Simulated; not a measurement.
System: Fe, space group Im-3m (No. 229).

Structure:
```
CELL_PARAMETERS angstrom
-1.41579 1.41579 1.41579
1.41579 -1.41579 1.41579
1.41579 1.41579 -1.41579
ATOMIC_POSITIONS crystal
Fe 0.00000 0.00000 0.00000
```

Computed with an electronic-structure code: third-order Birch-Murnaghan fit to density functional energies at scaled volumes of the given relaxed cell, shape and atoms relaxed at each volume (as far as symmetry leaves them free); energies count from the fitted minimum; plane waves with PAW datasets, Γ-centred k mesh. Level: PBE, collinear spin. The state reached is ferromagnetic.

- wave cutoff: 420 eV
- k mesh: 20×20×20
- occupations: Gaussian
- smearing width: 0.1 eV

Predict the energy above the minimum, pressure and largest moment against volume. The volume takes the values 9.989, 10.330, 10.670, 11.011, 11.352, 11.692, 12.033, 12.487 Å³/atom.

A third-order Birch–Murnaghan fit gives V0 = 11.34 Å³/atom, B0 = 192 GPa and B′ = 5.5. The energy above the minimum is 127.0 meV/atom at volume 9.989 Å³/atom and 56.8 meV/atom at 12.487 Å³/atom; the lowest computed point is at volume 11.352 Å³/atom (0.6 meV/atom). The pressure falls from 34.10 GPa at volume 9.989 Å³/atom to −14.03 GPa at 12.487 Å³/atom, and changes sign near 11.35 Å³/atom. The largest moment rises from 2.00 μB at volume 9.989 Å³/atom to 2.41 μB at 12.487 Å³/atom.

| volume (Å³/atom) | energy above the minimum (meV/atom) | pressure (GPa) | largest moment (μB) |
| --- | --- | --- | --- |
| 9.989 | 127.0 | 34.10 | 2.00 |
| 10.330 | 66.0 | 23.29 | 2.06 |
| 10.670 | 26.6 | 13.82 | 2.10 |
| 11.011 | 6.2 | 5.97 | 2.14 |
| 11.352 | 0.6 | 0.02 | 2.21 |
| 11.692 | 5.9 | −5.13 | 2.28 |
| 12.033 | 22.0 | −9.75 | 2.32 |
| 12.487 | 56.8 | −14.03 | 2.41 |

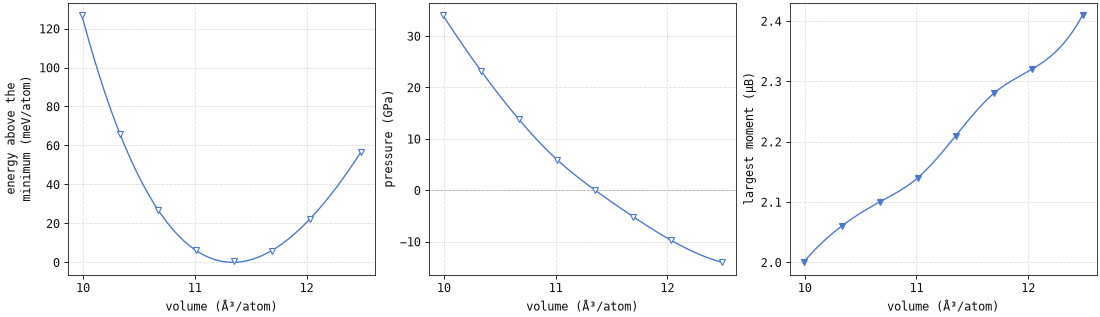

Wall time of the runs, where recorded: PBE single point (7 runs), 8.3 to 10 s each; PBE cell relaxation, 37 s. They ran on one thread of Arm Neoverse V1. Launch command: `dft run input.yaml --threads 1 --pin off --max-ram 2560MiB --backend cpu --events-out ev --progress --plain --runs-dir out`. This isn't a like-for-like benchmark. The hosts were shared, so the times are rough. The program was a development build.
